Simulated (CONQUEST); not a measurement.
## SnO2: 7 runs along one coordinate

System: SnO2 (P4₂/mnm, 6 atoms in the cell).
Method: Kohn-Sham DFT of a periodic cell, PBEsol, PseudoDojo NC PBEsol, no spin polarisation (CONQUEST 1.3).

The 7 runs differ only in the geometry, by an even scaling of the cell at fixed fractional positions. The structure derives from an entry of the Crystallography Open Database.

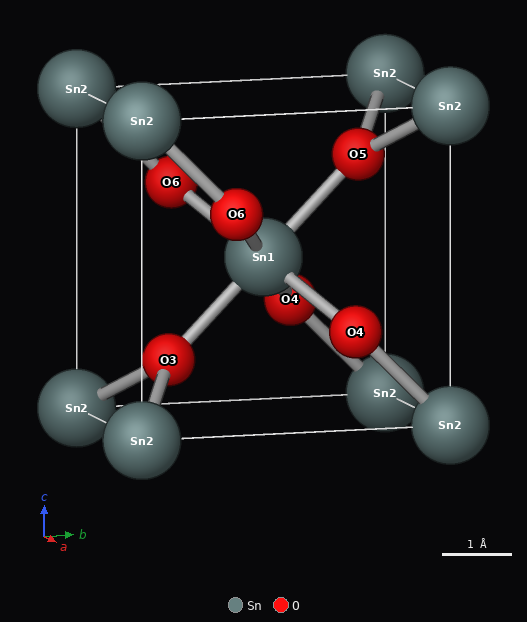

Figure 1. The structure of run 4 (ball-and-stick view of the cell of the calculation, seen slightly off an axis; atoms are numbered from 1 in the order of the input).

## Input of run 4
```
IO.Title SnO2
IO.Coordinates coords.dat
IO.FractionalAtomicCoords T
IO.Iprint 2
IO.Iprint_init 1
General.NumberOfSpecies 2
General.PseudopotentialType hamann
AtomMove.TypeOfRun static
AtomMove.FullStress T
Grid.PointsAlongX 36
Grid.PointsAlongY 60
Grid.PointsAlongZ 60
DM.SolutionMethod diagon
Diag.MPMesh T
Diag.GammaCentred T
Diag.MPMeshX 8
Diag.MPMeshY 6
Diag.MPMeshZ 6
Diag.kT 0.00183747
minE.SCTolerance 1e-6
SC.MaxIters 100
IO.AtomChargeOutput T
%block ChemicalSpeciesLabel
1 118.710 Sn
2 16.000 O
%endblock
```

Command:
```bash
Conquest
```

Lattice vectors (Å) and fractional positions of run 4:
```
   3.186500    0.000000    0.000000
   0.000000    4.738000    0.000000
   0.000000    0.000000    4.738000
Sn  0.500000  0.500000  0.500000
Sn  0.000000  0.000000  0.000000
O   0.500000  0.192900  0.192900
O   0.000000  0.692900  0.307100
O   0.500000  0.807100  0.807100
O   0.000000  0.307100  0.692900
```

Run 2 has the same physical settings and fractional positions; its lattice vectors (Å) are:
```
   3.143434    0.000000    0.000000
   0.000000    4.673965    0.000000
   0.000000    0.000000    4.673965
```

## Results, with one run withheld

| run | volume per atom (Å³) | free energy per atom, from the lowest run given (meV) | pressure (GPa) | gap on the mesh (eV) |
| --- | --- | --- | --- | --- |
| 1 | 11.207 | 108.99 | 28.61 | 1.68 |
| 2 | 11.445 | ? | ? | ? |
| 3 | 11.684 | 42.75 | 16.68 | 1.17 |
| 4 | 11.922 | 22.09 | 11.28 | 0.94 |
| 5 | 12.161 | 8.64 | 6.97 | 0.71 |
| 6 | 12.399 | 1.38 | 2.83 | 0.50 |
| 7 | 12.637 | 0.00 | −0.95 | 0.30 |

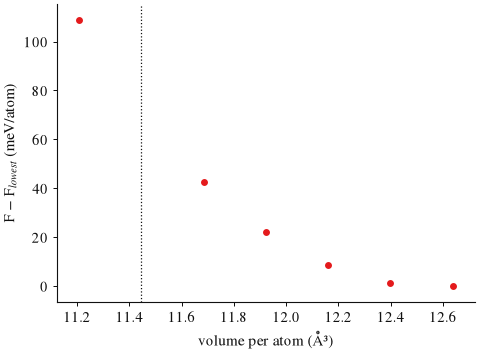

Figure 2. Free energy per atom of the runs given; the dotted line marks run 2.

Fit the runs given and predict run 2.

A cubic polynomial in V^(−2/3) (the Birch–Murnaghan form), fitted to the 6 runs given, misses them by at most 0.07 meV per atom. With x = V^(−2/3) − 0.19093 Å⁻², it reads F = 17.8 + 5951.5 x + 5.0024e+05 x² + 1.155e+06 x³ (meV per atom). At run 2 it gives 71.46 meV per atom, and the run itself gives 71.46. The slope of the fit gives a pressure −dF/dV of 22.15 GPa there, and the run prints 22.05 GPa. The two needn't agree exactly: the fit is approximate, and the printed stress carries an error of its own. The fit has its minimum at 12.582 Å³ per atom, where V d²F/dV² gives 185 GPa. Cell shape and fractional positions are held, so this is the stiffness under even scaling; the relaxed bulk modulus wasn't computed. The gap on the mesh goes, without turning, from 1.68 eV in run 1 to 0.30 eV in run 7; run 2 has 1.42 eV. These are gaps of this functional on this mesh, which can miss the band edges; they aren't the measured gap.

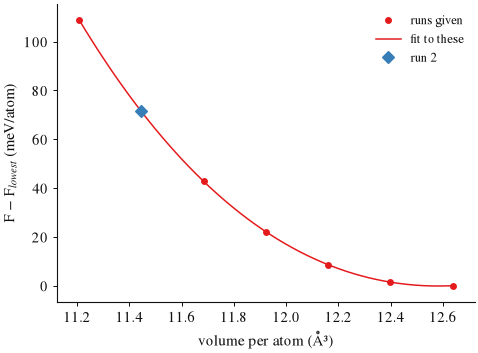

Figure 3. The fit and the withheld run.

## Some lines of the output (run 2)
```
[...]
      Using Fermi-Dirac smearing
          DFT Total Energy                 :      -222.848926882167007 Ha
          DFT Total Energy                 :      -223.112751233789879 Ha
          DFT Total Energy                 :      -223.150691728117721 Ha
          DFT Total Energy                 :      -223.150951227647454 Ha
          DFT Total Energy                 :      -223.150967277447990 Ha
          DFT Total Energy                 :      -223.150968470818526 Ha
          DFT Total Energy                 :      -223.150968691516880 Ha
      |* DFT total energy        =      -223.150968691516880 Ha
    force: Average pressure:     22.05084297 GPa
```

Notes: With a small basis of atomic orbitals these values can differ much from converged plane-wave results.

Cost: 7 timed runs behind this (PBEsol equation of state) took 92 s to 1.8 min of wall time each (median 98 s), on one thread of Intel Xeon 6975P-C (Granite Rapids). The hosts were shared, so the times are rough.
